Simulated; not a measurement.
# Geometry relaxation, with input and output: MgO (part 1 of 2)

The run: geometry relaxation of MgO (Fm-3m, 2 atoms in the cell). Method and program: DFT PBE, scalar-relativistic, plane waves, PAW, no spin polarisation.

The structure derives from a Materials Project entry.

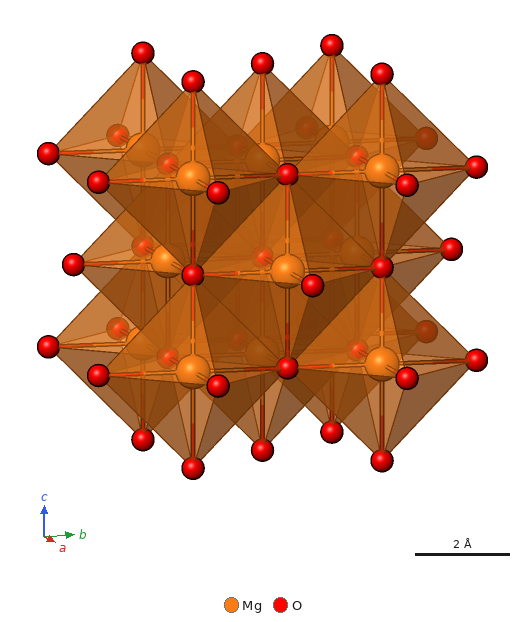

The starting structure (polyhedral view of the cell 4 times as large as that of the calculation, set on its symmetry axes, seen slightly off an axis; polyhedra are completed across the faces of the cell). An atom can appear more than once, as a periodic image.

### Summary

| quantity | value |
| --- | --- |
| outcome | converged |
| space group (tolerance 0.01 Å) | Fm-3m (225) |
| electrons treated | 16 |
| free energy | −2494.1390 eV |
| Fermi energy | 10.007 eV |
| gap on the k-point mesh | 4.46 eV |
| pressure | 0.03 GPa |
| final volume | 19.24 Å³ |
| largest force (length of the vector) at the end | under 0.001 eV/Å |
| final cell | a = 3.008 Å, b = 3.008 Å, c = 3.008 Å, α = 60.00°, β = 60.00°, γ = 60.00° |
| hardware | 4 threads of Arm Neoverse V1, 24 GiB of memory available, shared host |
| wall time | 2.4 s (CPU time 7.6 s) |
| peak memory | 0.28 GiB |

### Input
```yaml
crystal:
  lattice:
    - [0.0, 2.0970013927, 2.0970013927]
    - [2.0970013927, 0.0, 2.0970013927]
    - [2.0970013927, 2.0970013927, 0.0]
  atoms:
    - { symbol: Mg, position: [0.0, 0.0, 0.0] }
    - { symbol: O, position: [0.5, 0.5, 0.5] }
basis:
  ecutwfc: 420
kpoints:
  mp_grid: { grid: [10, 10, 10] }
hamiltonian:
  xc: pbe
scf:
  occupations: { method: gaussian, width: 0.02 }
output:
  forces: true
  stress: true
  eigenvalues: true
  write_density: true
  write_potential: true
  elf: true
  volumetric_format: npy
relax:
  adjacent_minimum: "off"
  f_tol: 0.005
  max_steps: 80
  cell: { stress_tol: 0.05 }
```

Launch command:
```bash
dft run input.yaml --threads 4 --pin off --max-ram 10240MiB --backend cpu --events-out ev --progress --plain --runs-dir out
```

### What the program printed
```
Engine: dft, aarch64-unknown-linux-gnu
Pseudopotentials: kind: paw
Pseudopotential: Mg, paw, valence charge 10, recommended cutoff 420 eV (normal), Mg.paw
Pseudopotential: O, paw, valence charge 6, recommended cutoff 420 eV (normal), O.paw
Functional definition: PBE
  parameter kappa = 0.804
  parameter beta = 0.06672455060314922
  exchange = pbe_x(kappa = kappa, mu = beta*pi^2/3)
  correlation = pbe_c(beta = beta)
Crystal: 2 atoms, lattice volume = 18.443 Å³
Basis set: ecut = 420 eV, 339 PW (Γ), exchange–correlation on 40×40×40 points (8 copies of the dense FFT grid, shifted against one another)
Bands: 12, of which v1, the nominal top of the filled ones, is band 8 counted from 1 (7 counted from 0)
Symmetry: 48 space group operations
Space group: Fm-3m (ITA 225), of the structure as read, at distance tolerance 2.6e-5 Å
k-points: 47 of 1000
Non-local potential: Mg, projectors of the file, l = 0: 3, l = 1: 2, l = 2: 1
Non-local potential: O, projectors of the file, l = 0: 2, l = 1: 2, l = 2: 1
PAW form: soft (Blöchl's): semilocal exchange-correlation on the pseudo side does not see the compensation charge
PAW one-centre angular grid: Mg, 110 points (default); XC on 64 Gauss nodes
PAW one-centre angular grid: O, 110 points (default); XC on 64 Gauss nodes
Initial density: superposition of atomic densities (neutral atoms: chi_scale 0, normalization atom), corrected by the library's trained network
Initial wavefunctions: pseudopotential atomic-orbital guess
Functional: x = pbe(κ = 0.804, μ = 0.2195149727645171), c = pbe(β = 0.06672455060314922)
SCF iter   1: F=—  HF=-2494.121530 eV  |F-HF|=—  |Δ(HF+E_count)|=         —  Δρ=5.84e-4  dr2=8.32e-6  ethr=1.77e-3  ⟨swp⟩=6.0  Hψ=3327  notcnv=0
preconditioner: auto → none  [insulator: Δε(μ)=4.867 eV  Ē_g=18.689 eV  σ=0.020 eV  W_gap=1.00  n_scr=8 (ndim 8)  ℏωp=24.5 eV  f_vac=0.000  D(μ)=0.00/eV (n_scr^D=0)  ε∞_Penn≈2.7]
SCF iter   2: F=—  HF=-2494.122261 eV  |F-HF|=—  |Δ(HF+E_count)|=   7.31e-4  Δρ=4.27e-4  dr2=1.60e-5  ethr=5.20e-8  ⟨swp⟩=3.7  Hψ=1713  notcnv=0
SCF iter   3: F=—  HF=-2494.122281 eV  |F-HF|=—  |Δ(HF+E_count)|=   2.02e-5  Δρ=2.31e-4  dr2=4.05e-6  ethr=5.20e-8  ⟨swp⟩=2.9  Hψ=909  notcnv=0
iter 4 did not close the SCF: its close was put off for the readings that it lacked (scf_convergence_deferred on its scf_iter line)
SCF iter   4: F=-2494.122297 eV  HF=-2494.122297 eV  |F-HF|=1.03e-8  |Δ(HF+E_count)|=   1.60e-5  Δρ=2.83e-5  dr2=4.85e-8  ethr=2.53e-8  ⟨swp⟩=2.2  Hψ=863  notcnv=0
iter 5 did not close the SCF: its close was put off for the readings that it lacked (scf_convergence_deferred on its scf_iter line)
SCF iter   5: F=-2494.122297 eV  HF=-2494.122297 eV  |F-HF|=6.90e-9  |Δ(HF+E_count)|=   4.12e-8  Δρ=7.75e-6  dr2=6.25e-9  ethr=3.03e-10  ⟨swp⟩=2.0  Hψ=916  notcnv=0
SCF iter   6: F=-2494.122297 eV  HF=-2494.122297 eV  |F-HF|=8.54e-10  |Δ(HF+E_count)|=   2.64e-9  Δρ=2.61e-6  dr2=5.78e-10  ethr=3.91e-11  ⟨swp⟩=4.5  Hψ=2785  notcnv=0
SCF 1 converged in 6 iterations: F = -2494.122297 eV  dr2 = 5.78e-10
  greatest PAW one-centre occupation: 1.000 electrons in one spin orbital (limit 2), on the Mg atom at site 0 (counted from 0), in its partial waves of l = 0
relax step   1: F+E_penalty+E_count = -2494.12229694 eV  Δ(F+E_penalty+E_count) = +0.000e0 eV  max|allowed force component| = 1.277e-29 eV/Å  Δτ_max = 0.0000 Å  P = +6.906 GPa  Ω = 18.443 Å³  (6 SCF iters, dr2 threshold 1.00e-7 eV, accepted)
Crystal: 2 atoms, lattice volume = 18.766 Å³
Initial density: handed on by an earlier stage of this run
Initial wavefunctions: those handed on with the density
iter 1 solved again at ethr=3.51e-6 eV; its pass at ethr=3.10e-3 eV (dr2=5.62e-4 eV) is discarded
SCF iter   1: F=—  HF=-2494.131982 eV  |F-HF|=—  |Δ(HF+E_count)|=         —  Δρ=1.88e-3  dr2=5.16e-4  ethr=3.51e-6  ⟨swp⟩=2.1  Hψ=4005  notcnv=0
preconditioner: auto → none  [insulator: Δε(μ)=4.693 eV  Ē_g=18.483 eV  σ=0.020 eV  W_gap=1.00  n_scr=8 (ndim 8)  ℏωp=24.2 eV  f_vac=0.000  D(μ)=0.00/eV (n_scr^D=0)  ε∞_Penn≈2.7]
SCF iter   2: F=—  HF=-2494.131849 eV  |F-HF|=—  |Δ(HF+E_count)|=   1.33e-4  Δρ=6.44e-4  dr2=6.69e-5  ethr=3.22e-6  ⟨swp⟩=2.4  Hψ=725  notcnv=0
SCF iter   3: F=—  HF=-2494.131834 eV  |F-HF|=—  |Δ(HF+E_count)|=   1.52e-5  Δρ=1.18e-4  dr2=1.85e-6  ethr=4.18e-7  ⟨swp⟩=2.0  Hψ=749  notcnv=0
iter 4 did not close the SCF: its close was put off for the readings that it lacked (scf_convergence_deferred on its scf_iter line)
SCF iter   4: F=-2494.131834 eV  HF=-2494.131834 eV  |F-HF|=5.37e-8  |Δ(HF+E_count)|=   6.69e-7  Δρ=2.05e-5  dr2=7.42e-8  ethr=1.16e-8  ⟨swp⟩=2.6  Hψ=887  notcnv=0
iter 5 did not close the SCF: its close was put off for the readings that it lacked (scf_convergence_deferred on its scf_iter line)
SCF iter   5: F=-2494.131834 eV  HF=-2494.131834 eV  |F-HF|=8.67e-10  |Δ(HF+E_count)|=   1.71e-8  Δρ=3.68e-6  dr2=1.59e-9  ethr=4.64e-10  ⟨swp⟩=2.0  Hψ=891  notcnv=0
SCF iter   6: F=-2494.131834 eV  HF=-2494.131834 eV  |F-HF|=4.27e-11  |Δ(HF+E_count)|=  5.15e-10  Δρ=7.06e-7  dr2=2.88e-11  ethr=9.93e-12  ⟨swp⟩=4.6  Hψ=2836  notcnv=0
SCF 2 converged in 6 iterations: F = -2494.131834 eV  dr2 = 2.88e-11
relax step   2: F+E_penalty+E_count = -2494.13183419 eV  Δ(F+E_penalty+E_count) = -9.537e-3 eV  max|allowed force component| = 2.564e-30 eV/Å  Δτ_max = 0.0000 Å  P = +3.798 GPa  Ω = 18.766 Å³  energy of the carried Pulay correction = -1.219e-3 eV  (6 SCF iters, dr2 threshold 2.00e-7 eV, accepted)
Crystal: 2 atoms, lattice volume = 19.177 Å³
iter 1 solved again at ethr=4.90e-6 eV; its pass at ethr=3.10e-3 eV (dr2=7.84e-4 eV) is discarded
SCF iter   1: F=—  HF=-2494.135557 eV  |F-HF|=—  |Δ(HF+E_count)|=         —  Δρ=2.24e-3  dr2=7.50e-4  ethr=4.90e-6  ⟨swp⟩=1.0  Hψ=4084  notcnv=0
preconditioner: auto → none  [insulator: Δε(μ)=4.487 eV  Ē_g=18.235 eV  σ=0.020 eV  W_gap=1.00  n_scr=8 (ndim 8)  ℏωp=24.0 eV  f_vac=0.000  D(μ)=0.00/eV (n_scr^D=0)  ε∞_Penn≈2.7]
SCF iter   2: F=—  HF=-2494.135365 eV  |F-HF|=—  |Δ(HF+E_count)|=   1.92e-4  Δρ=7.75e-4  dr2=9.96e-5  ethr=4.69e-6  ⟨swp⟩=2.5  Hψ=753  notcnv=0
SCF iter   3: F=—  HF=-2494.135338 eV  |F-HF|=—  |Δ(HF+E_count)|=   2.72e-5  Δρ=1.45e-4  dr2=2.82e-6  ethr=6.22e-7  ⟨swp⟩=2.0  Hψ=747  notcnv=0
iter 4 did not close the SCF: its close was put off for the readings that it lacked (scf_convergence_deferred on its scf_iter line)
SCF iter   4: F=-2494.135339 eV  HF=-2494.135339 eV  |F-HF|=1.16e-8  |Δ(HF+E_count)|=   1.08e-6  Δρ=1.07e-5  dr2=2.45e-8  ethr=1.76e-8  ⟨swp⟩=2.0  Hψ=752  notcnv=0
iter 5 did not close the SCF: its close was put off for the readings that it lacked (scf_convergence_deferred on its scf_iter line)
SCF iter   5: F=-2494.135339 eV  HF=-2494.135339 eV  |F-HF|=1.29e-9  |Δ(HF+E_count)|=   2.56e-9  Δρ=3.88e-6  dr2=1.35e-9  ethr=1.53e-10  ⟨swp⟩=2.6  Hψ=883  notcnv=0
SCF iter   6: F=-2494.135339 eV  HF=-2494.135339 eV  |F-HF|=7.28e-12  |Δ(HF+E_count)|=  5.59e-10  Δρ=2.29e-7  dr2=3.13e-12  ethr=8.42e-12  ⟨swp⟩=4.1  Hψ=2658  notcnv=0
SCF 3 converged in 6 iterations: F = -2494.135339 eV  dr2 = 3.13e-12
relax step   3: F+E_penalty+E_count = -2494.13533938 eV  Δ(F+E_penalty+E_count) = -3.505e-3 eV  max|allowed force component| = 3.492e-30 eV/Å  Δτ_max = 0.0000 Å  P = +0.180 GPa  Ω = 19.177 Å³  energy of the carried Pulay correction = -2.738e-3 eV  (6 SCF iters, dr2 threshold 2.00e-7 eV, accepted)
Crystal: 2 atoms, lattice volume = 19.198 Å³
iter 1 solved again at ethr=1.21e-8 eV; its pass at ethr=3.10e-3 eV (dr2=1.94e-6 eV) is discarded
SCF iter   1: F=—  HF=-2494.135291 eV  |F-HF|=—  |Δ(HF+E_count)|=         —  Δρ=1.13e-4  dr2=1.87e-6  ethr=1.21e-8  ⟨swp⟩=2.6  Hψ=3973  notcnv=0
preconditioner: auto → none  [insulator: Δε(μ)=4.483 eV  Ē_g=18.229 eV  σ=0.020 eV  W_gap=1.00  n_scr=8 (ndim 8)  ℏωp=24.0 eV  f_vac=0.000  D(μ)=0.00/eV (n_scr^D=0)  ε∞_Penn≈2.7]
SCF iter   2: F=—  HF=-2494.135275 eV  |F-HF|=—  |Δ(HF+E_count)|=   1.64e-5  Δρ=3.62e-5  dr2=2.18e-7  ethr=1.17e-8  ⟨swp⟩=2.0  Hψ=729  notcnv=0
iter 3 did not close the SCF: its close was put off for the readings that it lacked (scf_convergence_deferred on its scf_iter line)
SCF iter   3: F=-2494.135275 eV  HF=-2494.135275 eV  |F-HF|=9.61e-10  |Δ(HF+E_count)|=   1.49e-8  Δρ=8.26e-6  dr2=1.00e-8  ethr=1.36e-9  ⟨swp⟩=2.0  Hψ=739  notcnv=0
iter 4 did not close the SCF: its close was put off for the readings that it lacked (scf_convergence_deferred on its scf_iter line)
SCF iter   4: F=-2494.135275 eV  HF=-2494.135275 eV  |F-HF|=1.42e-10  |Δ(HF+E_count)|=   1.92e-9  Δρ=1.56e-6  dr2=1.44e-10  ethr=6.26e-11  ⟨swp⟩=2.1  Hψ=790  notcnv=0
iter 5 did not close the SCF: its close was put off for the readings that it lacked (scf_convergence_deferred on its scf_iter line)
SCF iter   5: F=-2494.135275 eV  HF=-2494.135275 eV  |F-HF|=1.82e-12  |Δ(HF+E_count)|=  7.87e-11  Δρ=3.15e-7  dr2=8.38e-12  ethr=1.00e-12  ⟨swp⟩=2.0  Hψ=752  notcnv=0
SCF iter   6: F=-2494.135275 eV  HF=-2494.135275 eV  |F-HF|=4.55e-13  |Δ(HF+E_count)|=  1.82e-12  Δρ=2.61e-8  dr2=4.91e-14  ethr=1.00e-12  ⟨swp⟩=4.0  Hψ=2234  notcnv=0
SCF 4 converged in 6 iterations: F = -2494.135275 eV  dr2 = 4.91e-14
relax step   4: F+E_penalty+E_count = -2494.13527488 eV  Δ(F+E_penalty+E_count) = +6.450e-5 eV  max|allowed force component| = 4.273e-29 eV/Å  Δτ_max = 0.0000 Å  P = +0.005 GPa  Ω = 19.198 Å³  energy of the carried Pulay correction = -2.815e-3 eV  (6 SCF iters, accepted)
Basis set: ecut = 420 eV, 339 PW (Γ), exchange–correlation on 48×48×48 points (8 copies of the dense FFT grid, shifted against one another)
Initial wavefunctions: pseudopotential atomic-orbital guess (no wavefunctions were taken with the density)
iter 1 solved again at ethr=2.02e-7 eV; its pass at ethr=3.10e-3 eV (dr2=3.23e-5 eV) is discarded
SCF iter   1: F=—  HF=-2494.138794 eV  |F-HF|=—  |Δ(HF+E_count)|=         —  Δρ=4.46e-4  dr2=4.79e-6  ethr=2.02e-7  ⟨swp⟩=2.9  Hψ=4861  notcnv=0
preconditioner: auto → none  [insulator: Δε(μ)=4.483 eV  Ē_g=18.230 eV  σ=0.020 eV  W_gap=1.00  n_scr=8 (ndim 8)  ℏωp=24.0 eV  f_vac=0.000  D(μ)=0.00/eV (n_scr^D=0)  ε∞_Penn≈2.7]
SCF iter   2: F=—  HF=-2494.138834 eV  |F-HF|=—  |Δ(HF+E_count)|=   4.04e-5  Δρ=2.04e-4  dr2=7.52e-7  ethr=3.00e-8  ⟨swp⟩=2.0  Hψ=731  notcnv=0
SCF iter   3: F=—  HF=-2494.138851 eV  |F-HF|=—  |Δ(HF+E_count)|=   1.73e-5  Δρ=3.28e-5  dr2=2.07e-8  ethr=4.70e-9  ⟨swp⟩=2.0  Hψ=752  notcnv=0
SCF iter   4: F=—  HF=-2494.138852 eV  |F-HF|=—  |Δ(HF+E_count)|=   4.70e-7  Δρ=1.36e-6  dr2=9.93e-11  ethr=1.29e-10  ⟨swp⟩=2.0  Hψ=752  notcnv=0
iter 5 did not close the SCF: its close was put off for the readings that it lacked (scf_convergence_deferred on its scf_iter line)
SCF iter   5: F=-2494.138852 eV  HF=-2494.138852 eV  |F-HF|=2.73e-12  |Δ(HF+E_count)|=  3.15e-10  Δρ=1.48e-7  dr2=1.80e-12  ethr=1.00e-12  ⟨swp⟩=2.0  Hψ=752  notcnv=0
SCF iter   6: F=-2494.138852 eV  HF=-2494.138852 eV  |F-HF|=4.55e-13  |Δ(HF+E_count)|=  4.55e-13  Δρ=1.69e-8  dr2=2.99e-14  ethr=1.00e-12  ⟨swp⟩=3.4  Hψ=2092  notcnv=0
SCF 5 converged in 6 iterations: F = -2494.138852 eV  dr2 = 2.99e-14
relax step   5: F+E_penalty+E_count = -2494.13885194 eV  Δ(F+E_penalty+E_count) = -3.577e-3 eV  max|allowed force component| = 3.760e-29 eV/Å  Δτ_max = 0.0000 Å  P = +0.354 GPa  Ω = 19.198 Å³  stress off target by 3.54e-1 GPa  SCF on the basis re-selected at this cell (its energy is not comparable with the rows above)  (6 SCF iters)
basis re-selected at this cell: Δ(F+E_penalty+E_count) = -3.577e-3 eV, ΔP = +0.349 GPa vs the last step (what re-selecting the basis moved, of the pressure what is left beyond the Pulay correction that the steps carried, after the strain that the cell walked since its last selection, with what the two solves' SCF thresholds leave and, on support functions, any second-order correction that the steps lacked; it is no measure of the basis error at this ecutwfc). The dense FFT grid was sized anew with the basis: this SCF ran on 24×24×24 points, the steps before it on 20×20×20, so part of this shift can come from that change (see relax.cell in the input reference). This SCF's stress stands 3.54e-1 GPa from its target on what of the cell is left free (relax.cell.stress_tol is 5.00e-2 GPa) and its largest allowed force component is 3.76e-29 eV/Å (relax.f_tol is 5.00e-3 eV/Å): not within both, so this SCF does not close the relaxation
Crystal: 2 atoms, lattice volume = 19.240 Å³
iter 1 solved again at ethr=4.69e-8 eV; its pass at ethr=3.10e-3 eV (dr2=7.51e-6 eV) is discarded
```
